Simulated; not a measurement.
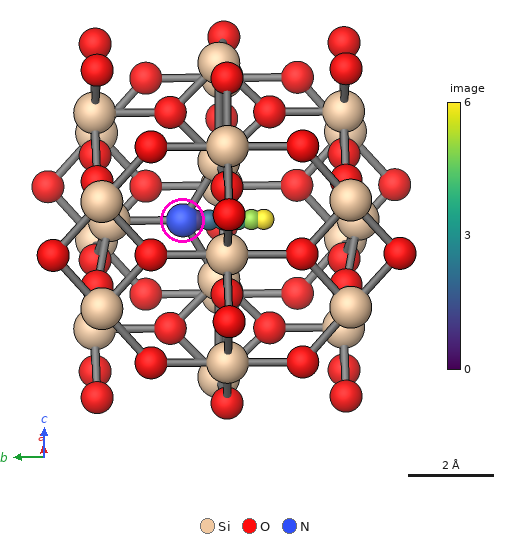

A nudged-elastic-band calculation for SiO2 with an O vacancy (23 atoms in the cell, charge +2). Images are numbered from 0 (start) to 6 (end). The start is drawn whole; smaller spheres mark the moving atoms (N) in the later images, joined by lines and coloured by the number of the image. A ball-and-stick model of the atoms within 5.2 Å of the middle of the path, seen from a free direction. The moving atom is ringed, with any periodic copies. Bonds to atoms that aren't drawn are left out.

All numbers below come from DFT PBE, scalar-relativistic, plane waves, PAW. Set-up: plane-wave cutoff 420 eV; k-point mesh 2 × 2 × 2; Fermi-Dirac smearing 0.05 eV; spin collinear; 5 movable images; climbing image; force threshold 0.05 eV/Å; iteration limit 55; spring constant 10.0 eV/Å²; optimiser FIRE; starting path by straight interpolation.

> What moves, how far, and at what cost in energy?

It is a vacancy jump: a nearby atom moves into the empty site and leaves its own site empty. The N atom travels furthest, 1.92 Å from end to end, along −b, on a straight line. At the highest image its nearest neighbour (Si) is 1.53 Å away, against 1.69 Å at the start, and the surrounding atoms stand up to 0.08 Å off the mean of their end positions. Breaking: N–Si (1.75 → 4.16 Å). The two ends have the same energy, and the highest point, image 3, lies 3.19 eV above the start. The band converged in 36 iterations. The climbing image converged on the top of the path. A check of its curvatures didn't confirm a first-order saddle.

Limits of the set-up: the k-point mesh may be coarse for a cell with partly filled bands; the periodic images lie only 5.3 Å apart, so the values are limited by the cell's size; the cell is charged, on a uniform background, and energies carry no finite-size correction.

PAW datasets: the set soft_1.

Time and hardware: the PBE path search behind this (23 atoms in its input) needed 21 min (wall time) on 2 threads of Arm Neoverse V2, with a peak memory of 1.3 GiB. Launch command: `dft run input.yaml --threads 2 --pin off --max-ram 5120MiB --backend cpu --events-out ev --progress --plain --runs-dir out`. The host was shared, so the time is rough. The program was a development build.
